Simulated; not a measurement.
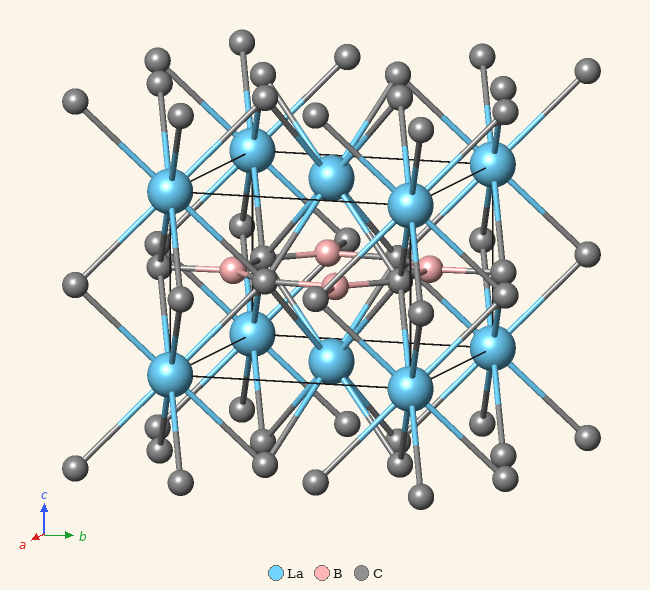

Ball-and-stick representation of a periodic structure, projected slightly off an axis. The parallelepiped is the simulation cell. Some neighbours outside the box are added.

```xyz
10
Lattice="5.4313 0.0000 0.0000 0.0000 5.4313 0.0000 0.0000 0.0000 3.9802" Properties=species:S:1:pos:R:3 pbc="T T T"
La    0.0000    0.0000    0.0000
La    2.7156    2.7156    0.0000
B     1.9623    4.6780    1.9901
B     0.7533    1.9623    1.9901
B     3.4690    0.7533    1.9901
B     4.6780    3.4690    1.9901
C     0.8695    3.5852    1.9901
C     1.8461    0.8695    1.9901
C     4.5617    1.8461    1.9901
C     3.5852    4.5617    1.9901
```

Calculation details: unnamed code, DFT, PAW plane waves, r2SCAN; a basis cut at 500 eV, a 6×6×9 k-point grid, Fermi-Dirac smearing of 0.1 eV, no spin polarisation.

### How charged are the atoms, by the Bader scheme?

La +1.69 e; B +1.68 e; C -2.53 e.

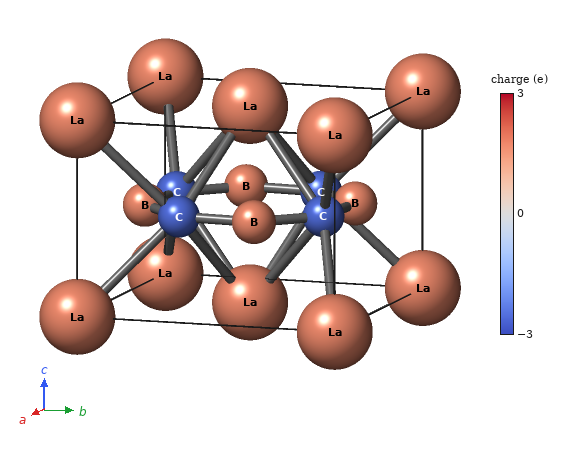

The atoms coloured by those charges.

Shown is a structure as deposited in the Crystallography Open Database, scaled to 101.6 % of the listed volume, as it stood before any relaxation. An electronic-structure calculation with the program was run on it.

Timing: the run behind this (10 atoms in its input) took 2.6 min on one thread (processor not recorded). The program was a development build.
